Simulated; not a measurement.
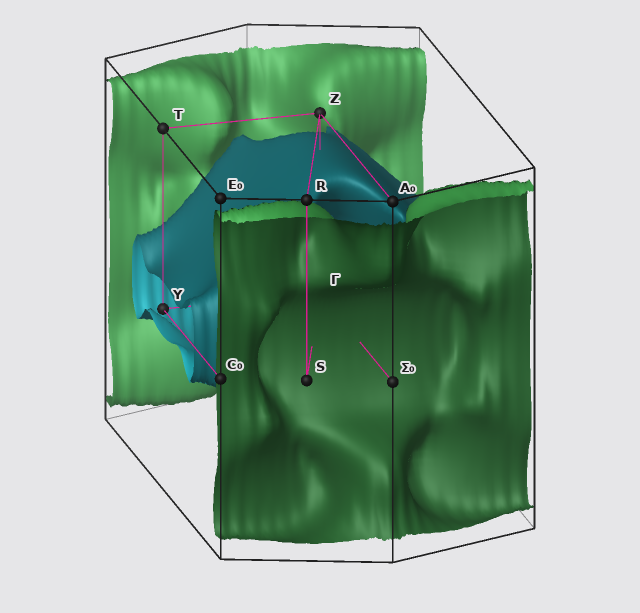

A computed Fermi surface in the first Brillouin zone. Each colour is one band. The brighter face of a sheet looks towards empty states.

Question: Which Bravais lattice has this zone?

Answer: Base-centred orthorhombic.

Question: What do the sheets look like?

Answer: The teal sheet: one open hole tube parallel to Γ–Y. The green sheet: one open electron tube parallel to Γ–Y.

The surface was computed for YAu in space group Cmcm; other compounds with the same structure and electron count can look alike.

The calculation used DFT LDA, scalar-relativistic, plane waves, PAW; levels and slopes on a dense k mesh at the converged density. No spin polarisation. Mesh 20×20×16, interpolated with the band slopes. The geometry was not relaxed (residual pressure −5 GPa). The cell comes from a database of computed structures, not from a measurement.

Spin-orbit coupling is left out; with Y and Au it can split, shift or remove sheets. A band edge lies within 0.03 eV of the Fermi level, so pockets and density of states there aren't settled. Necks and pockets thinner than about two mesh steps aren't resolved, so separate pockets may in truth be joined.

Timing: the run behind this (4 atoms in its input) took 5.5 min of wall time on one thread of Arm Neoverse N1, with a peak memory of 1.6 GiB. The command was `dft run input.yaml --threads 1 --pin off --max-ram 3072MiB --backend cpu --events-out ev --progress --plain --runs-dir out`. The host was shared, and the program was a development build.
